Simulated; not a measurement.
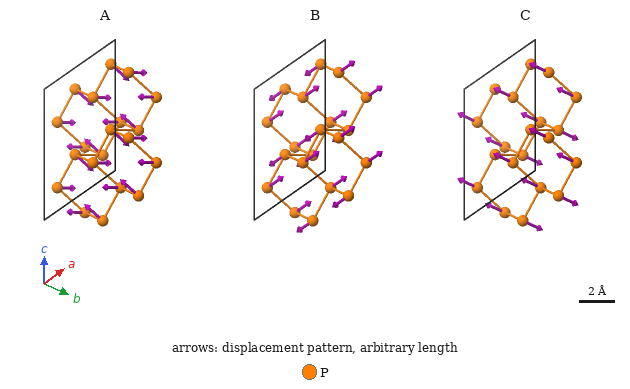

Modes of crystalline P, space group Pmna (No. 53), at the zone centre. The purple arrows are the displacements of the atoms (eigenvector over the root of the mass), of arbitrary overall length and sign. A ball-and-stick model of the 2 × 2 repeat of the cell, outlined in the plane, without the vacuum, seen from a free direction.

Theory: DFT r2SCAN, scalar-relativistic, plane waves, PAW.

Frequencies are those without the non-analytic (LO–TO) term.

Give the symmetry species and the selection rules of each.

Answer. A is A_g, Raman-active by symmetry (355 cm⁻¹). B is A_u, silent by symmetry (neither infrared- nor Raman-active) (444 cm⁻¹). C is B₁u, infrared-active by symmetry (150 cm⁻¹). The crystal has a centre of inversion, so no mode is both.

Limits of the set-up: without a dispersion correction the spacing of layers or molecules that only dispersion holds together is unreliable.

Time and hardware: the r2SCAN phonon run behind this took 2.6 min on 2 threads of Arm Neoverse V1, with a peak memory of 2.5 GiB. The host was shared with other jobs. The program was a development build.
